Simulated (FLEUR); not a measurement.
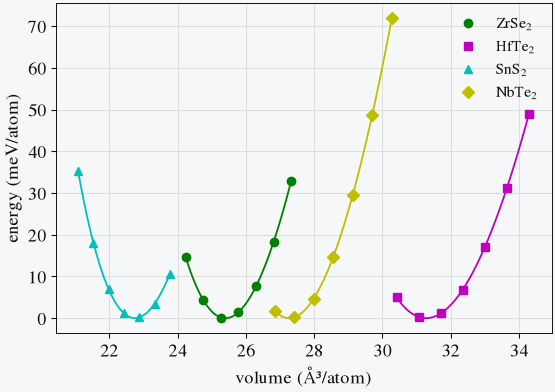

Energy against volume, with one curve for each compound, for HfTe₂, NbTe₂, SnS₂ and ZrSe₂ (all in space group P-3m1 (No. 164)).

Settings that differ: ZrSe2: k mesh 8×8×5; HfTe2: k mesh 8×8×4; SnS2: k mesh 8×8×5; NbTe2: k mesh 8×8×4.

The fitted equilibrium volumes, smallest first, are SnS₂ 22.752, ZrSe₂ 25.400, NbTe₂ 27.272, HfTe₂ 31.283 Å³/atom. The fitted bulk moduli, smallest first, are HfTe₂ 63.2, SnS₂ 80.2, ZrSe₂ 81.6, NbTe₂ 83.7 GPa.

Computed with FLEUR MaX-R8.1 (later development tree): all-electron LAPW DFT, no spin polarisation; energies at scaled volumes of the given cell, shape and fractions fixed, counted from the fit's minimum, third-order Birch-Murnaghan fit. Level: PBEsol.

- occupations: Fermi–Dirac
- smearing width: 0.05 eV
- potentials: all electron

Keep in mind: the atomic fractions, and in a volume scan the shape, are frozen while scaling, which makes layered, chain and framework solids too stiff.
